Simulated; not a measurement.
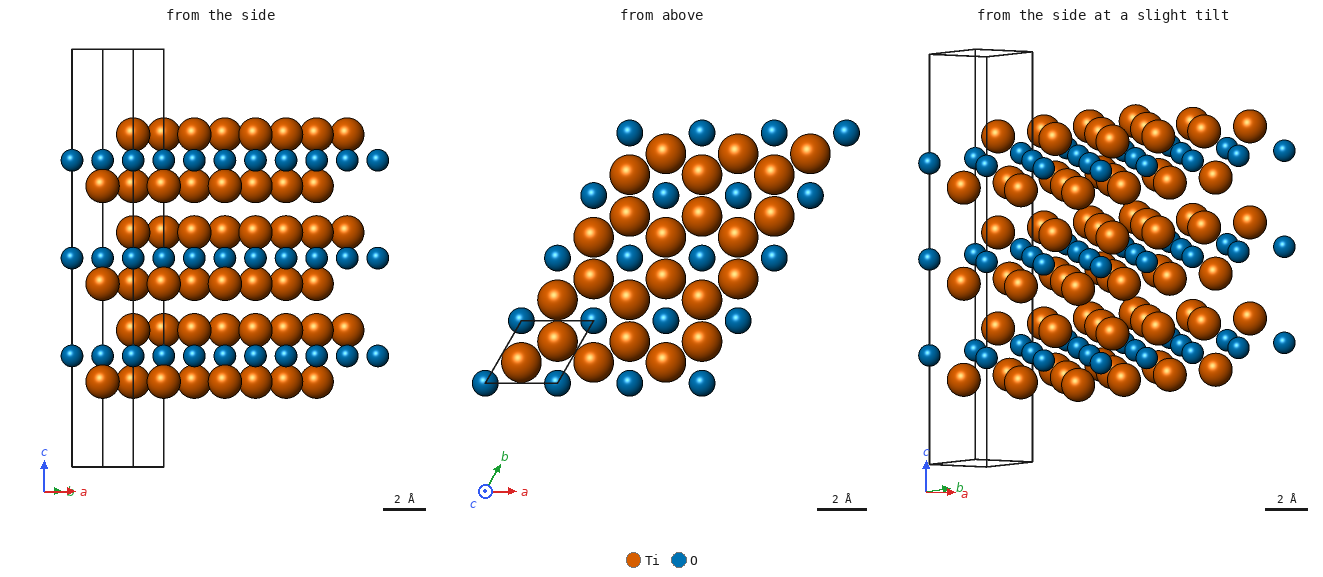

A spheres-only picture of a periodic slab, seen from the side, from above and from the side at a slight tilt. The surface normal points up in side views; the box is the simulation cell. 3×4 cells are drawn in the plane, with atoms at the edges repeated.

The cell holds 6 Ti, 3 O.

**What do the upper and lower surfaces expose?**

The top face ends in Ti, the bottom face in Ti. The two faces are alike.

**What height do the atoms span?**

About 12 Å from the lowest to the highest atom, with about 8 Å of vacuum to the next image.

**What layers make up the slab, from top to bottom?**

Nine planes: Ti / O / Ti / Ti / O / Ti / Ti / O / Ti.

The structure was taken from a structure as deposited in the Crystallography Open Database. The crystal was then opened or pressed together across a cut. It went into a calculation with the program.

Timing: the PBEsol single point behind this (9 atoms in its input) took 41 s on 2 threads of Arm Neoverse V1, with a peak memory of 0.96 GiB. The host was shared with other jobs. The program was a development build.
